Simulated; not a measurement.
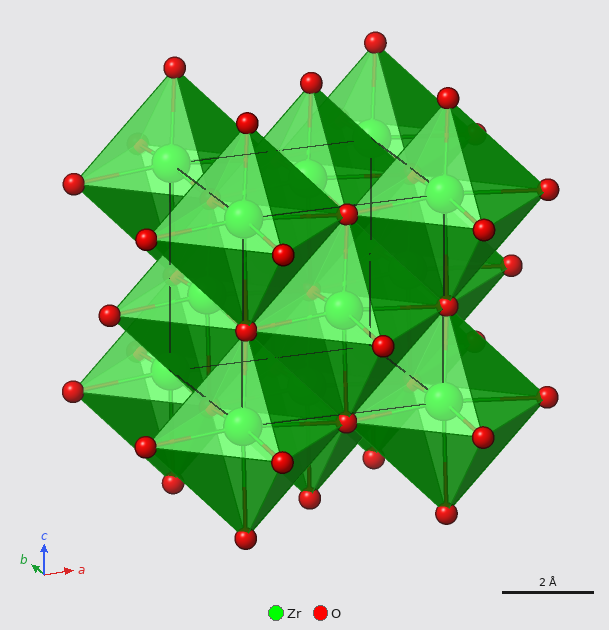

The crystal in a polyhedral representation, seen slightly off an axis. Thin lines show the drawn cell (a repeat of the simulation cell), with boundary atoms drawn in all their periodic places. Some atoms of the next cells are drawn as well.

Cell parameters: a = 4.76 Å, b = 4.91 Å, c = 4.79 Å, α = 90.64°, β = 88.65°, γ = 88.49°.

The composition is ZrO.

**Give the coordination environment of Zr.**

Each Zr has six O in a distorted octahedral arrangement at about 2.2 to 2.6 Å. Some metal-metal contacts may not be counted.

**How is O coordinated?**

Each O has six Zr in a distorted octahedral arrangement at about 2.2 to 2.6 Å.

**Describe the connectivity.**

The bonds build a three-dimensional framework.

**Describe the polyhedral units and how they are joined.**

The polyhedra are ZrO6 octahedra; they share corners and edges.

The structure comes from a structure as deposited in the Crystallography Open Database. The cell was then strained or its atoms displaced on purpose. The program was used for an electronic-structure calculation on it.

At this level of theory the cell isn't at rest (stretched, at -17 GPa and forces up to 0.7 eV/Å), so its distances can differ from those at equilibrium, the more so the softer the solid.

Run time: the PBE single point behind this (2 atoms in its input) took 45 s (wall time) on one thread (processor not recorded). Launch command: `dft run input.yaml --threads 1 --pin off --max-ram 1331MiB --backend cpu --events-out ev --progress --plain --runs-dir out`. The program was a development build.
